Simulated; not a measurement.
Al₄BN₄ (distorted or defective cell)

The calculation's input:

```
crystal:
  lattice:
    - [0.0, -4.4031742003, 0.0]
    - [0.0, 0.0, -4.4031742003]
    - [4.4031742003, 0.0, 0.0]
  atoms:
    - { symbol: Al, position: [0.0, 0.0, 0.0], spin: 0.125 }
    - { symbol: Al, position: [0.5, 0.0, 0.5], spin: 0.125 }
    - { symbol: Al, position: [0.0, 0.5, 0.5], spin: 0.125 }
    - { symbol: Al, position: [0.5, 0.5, 0.0], spin: 0.125 }
    - { symbol: "N", position: [0.75, 0.75, 0.75], spin: 0.125 }
    - { symbol: "N", position: [0.25, 0.75, 0.25], spin: 0.125 }
    - { symbol: "N", position: [0.75, 0.25, 0.25], spin: 0.125 }
    - { symbol: "N", position: [0.25, 0.25, 0.75] }
    - { symbol: B, position: [0.75, 0.75, 0.25], spin: 0.125 }
  host:
    lattice:
      - [0.0, 2.2015871002, 2.2015871002]
      - [2.2015871002, 0.0, 2.2015871002]
      - [2.2015871002, 2.2015871002, 0.0]
    atoms:
      - { symbol: Al, position: [0.0, 0.0, 0.0] }
      - { symbol: "N", position: [0.75, 0.75, 0.75] }
basis:
  ecutwfc: 420
  xc_grid: 2
kpoints:
  mp_grid: { grid: [3, 3, 3], shift: [0.0, 0.0, 0.0] }
hamiltonian:
  xc: pbe
scf:
  occupations: { method: gaussian, width: 0.01 }
output:
  forces: true
  stress: false
  eigenvalues: true
  populations: true
  charged_corrections:
    defect_position: [0.75, 0.75, 0.25]
    epsilon: [[8.6591, 0.0, 0.0], [0.0, 8.6591, 0.0], [0.0, 0.0, 8.6591]]
  write_density: true
  write_potential: true
  elf: true
  volumetric_format: npy
magnetization:
  spin_polarized: true
relax:
  adjacent_minimum: "off"
  f_tol: 0.025
  max_steps: 45
```

Launched as:

```sh
dft run input.yaml --threads 4 --pin off --max-ram 10240MiB --backend cpu --events-out ev --progress --plain --runs-dir out
```

The fields are those of the run's last geometry, not of the input's.

Spin-polarised.

These are results of DFT PBE, scalar-relativistic, plane waves, PAW, not measurements.

Question: What can the converged valence pseudo-density and electron localisation function tell about the bonding?

Answer: Al–N (1.82 Å): ρ at the midpoint is about 0.76 e/Å³; the ELF peaks at about 0.90 in the valence shell of N, 0.8 Å from its nucleus, and is about 0.85 at the midpoint.
Al–B (1.99 Å): ρ at the midpoint is about 0.49 e/Å³; the ELF peaks at about 0.80 between the atoms.
Al–N (1.94 Å): ρ at the midpoint is about 0.61 e/Å³; the ELF peaks at about 0.85 in the valence shell of N, 0.7 Å from its nucleus, and is about 0.80 at the midpoint.

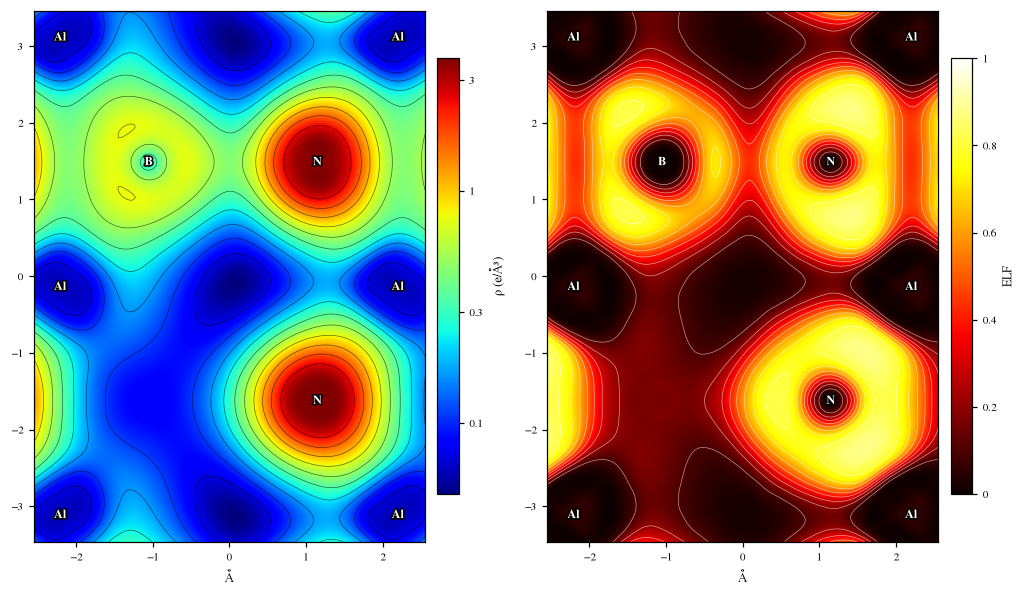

Computed valence pseudo-density and electron localisation function on the (101̄) plane of the calculation cell, in this order. 

The density is the valence pseudo-density of a PAW calculation; it isn't the true density close to the nuclei.

Run time: a run of the PBE relaxation behind this (9 atoms in its input) took 3.9 s on 4 threads of Intel Xeon 6975P-C (Granite Rapids), with a peak memory of 0.4 GiB. The machine was shared, so the time is rough. The program was a development build.
